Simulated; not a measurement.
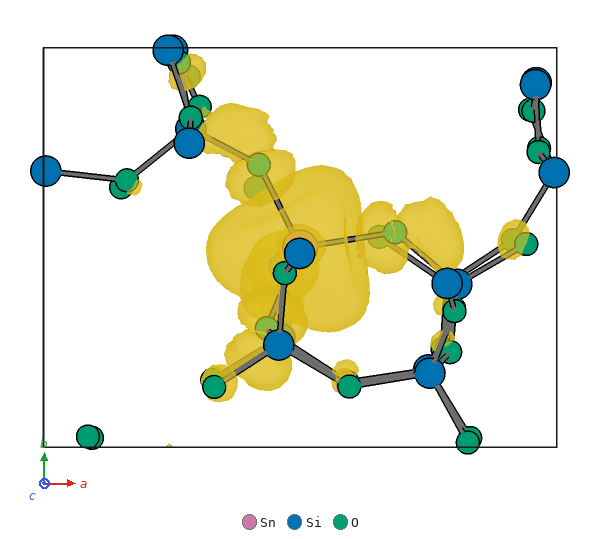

*Sn on a silicon site in SiO2 (48-site supercell, relaxed). Density of the Kohn–Sham states between +2.14 and +2.34 eV from the Fermi level (set midway between the highest filled and lowest empty level), scaled to one electron: yellow surface at 0.008 1/Å³, in the supercell (defect at the centre) seen along the c axis.*

Host space group Ima2; k mesh 1×2×1, Gaussian smearing of 0.05 eV; spin-polarised. The whole host distorts in the relaxation (its database cell isn't a minimum at this level), so more than the defect changes. The Sn atom has relaxed 0.5 Å away from where it was put; distances are from its end position. Periodic copies of the defect are only 8.0 Å apart, so its states may overlap. The defect started at one place with small seeded moments; other sites and spin states weren't tried.

Theory: DFT PBE, scalar-relativistic, plane waves, PAW.

Core electrons are frozen (PAW), so the fields are smoothed inside the atomic spheres.

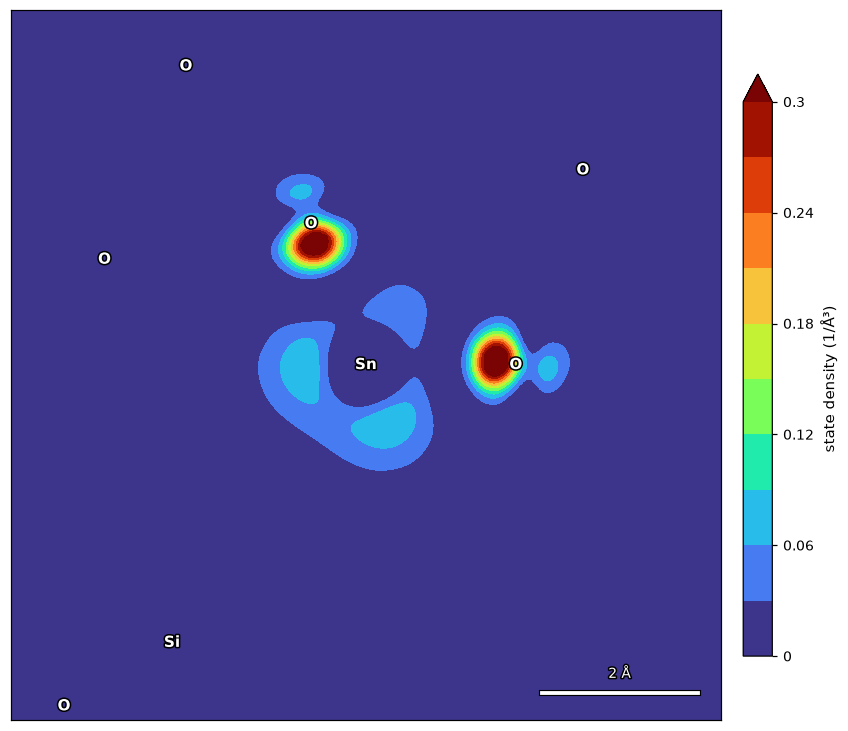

Also shown: a map on a plane through the defect site (centre) and two of its neighbours; periodic copies of the defect may show near the edges.

Describe this state.

Answer. The summed density of these states is localised: about 95 % of it stands above the even share that like atoms far from the site hold, and about 80 % lies on the five atoms within 2.0 Å of the site, out of 48. The largest shares are on the Sn atom at the site (25 %) and four O atoms 1.9 Å from the site (55 % together). Shares are sums over atomic cells sized by the Bader volumes. Projected on a minimal set of atomic orbitals, a measure other than the cells, its character is Sn 5s (45 %), O 2p (30 %) and O 2s (15 %). The window holds 2 spin-orbitals, empty. The perfect supercell's gap on this k mesh is 5.7 eV (semilocal functionals narrow gaps, and a coarse mesh can miss the band edges).

Run times: 94 s (state densities), 8.8 s (perfect supercell) and 4 min (neutral defect), on 4 threads of Arm Neoverse N1 (shared host).
